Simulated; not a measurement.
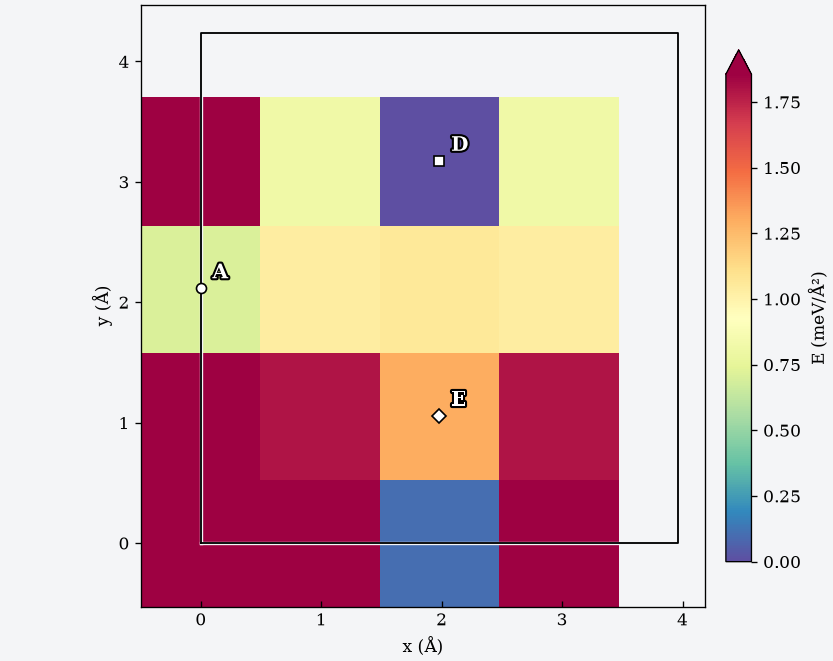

A bilayer of two GeSe sheets, the upper one turned by 180 degrees about the normal (8 atoms in the cell). The upper layer of a bilayer is slid over the lower one; relaxed at each slide: nothing; the origin of the map has Se6 above Se3; the distance between the facing planes is held at 3.41 Å. Places are given modulo a cell vector. The map is drawn in real space over the plane of the slide. Grid: 4 × 4 points; 12 points were computed and 4 follow by symmetry. Energies: meV/Å², counted from the lowest grid point. At a held distance the lowest stacking need not be the one that binds best once the distance relaxes. Level of theory: DFT PBE+D3(BJ), scalar-relativistic, plane waves, PAW. Settings: cutoff 420 eV, k-mesh 7×6×1, gaussian smearing 0.05 eV, no spin polarisation.

The picture shows one coloured cell a grid point, the outline of one cell of the plane, one colour for all values above the top of the scale, lettered points.

Is A the lowest point of the computed grid?

No. A lies 0.71 meV/Å² above the lowest grid point, which is at (2/4, 3/4) of the cell vectors.

Rank the lettered points by energy, lowest first.

D (0.00 meV/Å²), A (0.71 meV/Å²), E (1.30 meV/Å²).

PAW datasets: the set soft_1.

Cost: the run behind this (8 atoms in its input) took 14 min on 2 threads of Arm Neoverse N1. The command was `dft run input.yaml --threads 2 --pin off --max-ram 6144MiB --backend cpu --events-out ev --progress --plain --runs-dir out`. The host was shared with other jobs. The program was a development build.
